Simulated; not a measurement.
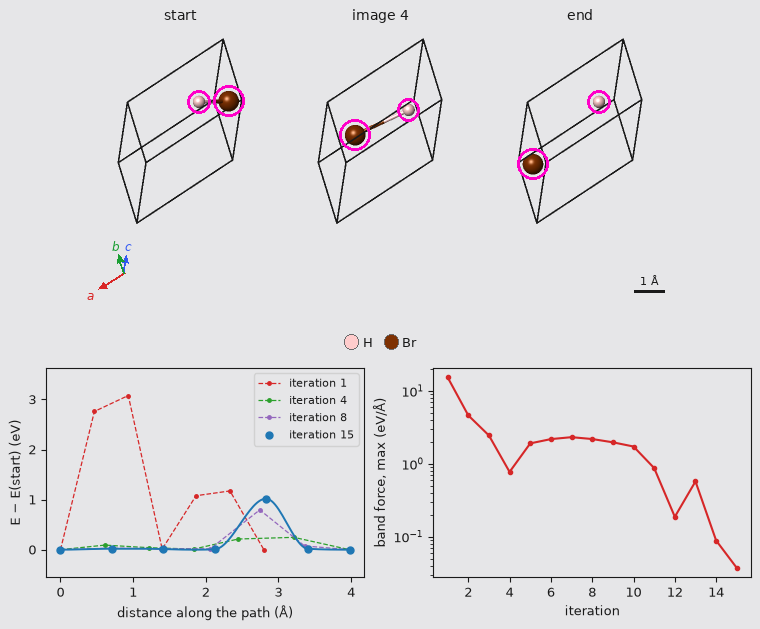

A search for the minimum-energy path of a 2-atom cell of HBr (set up in Fmmm) by the nudged elastic band. Images are numbered from 0 (start) to 6 (end). The plot follows the band through its iterations. Style: ball-and-stick. Shown: the reduced simulation cell (origin moved), from a free direction. The atoms that move most are ringed. Lengths and directions refer to the drawn axes. Bonds to atoms that aren't drawn are left out.

Level of theory: DFT, LDA, PAW with the program's default frozen-core files, scalar-relativistic.

The input:
```yaml
crystal:
  lattice:
    - [0.0, 2.82, 3.0315]
    - [2.7775, 0.0, 3.0315]
    - [2.7775, 2.82, 0.0]
  atoms:
    - { symbol: H, position: [0.0, 0.0, 0.0] }
    - { symbol: Br, position: [0.5, 0.5, 0.5] }
kpoints:
  mp_grid: { grid: [7, 7, 7] }
scf:
  occupations: { method: fermi_dirac, width: 0.02 }
hamiltonian:
  xc: lda
  pseudopotentials: { kind: paw }
output:
  forces: true
neb:
  images: 5
  f_tol: 0.05
  max_iterations: 40
  relax_end_points: true
  final_atoms:
    - { symbol: H, position: [0.0, 0.0, 0.0] }
    - { symbol: Br, position: [0.5, 0.5, 1.5] }
```

Run as
```bash
dft run input.yaml --threads 4 --pin off --max-ram 4096MiB --backend cpu --events-out ev --progress --plain --runs-dir out
```

Q: Judge this run.

A: The run is converged, with reservations. The band converged in 15 iterations. The largest component of the band force went from 15 to 0.037 eV/Å. The climbing image converged on the top of the path. The first iteration put the highest image at 3.08 eV. The barrier is about 1.02 eV in both directions, with image 4 at the top; the ends have the same energy.

The run took 2.1 min on 4 threads of Intel(R) Xeon(R) 6975P-C (Granite Rapids), on a shared host, peak memory 1 GiB.
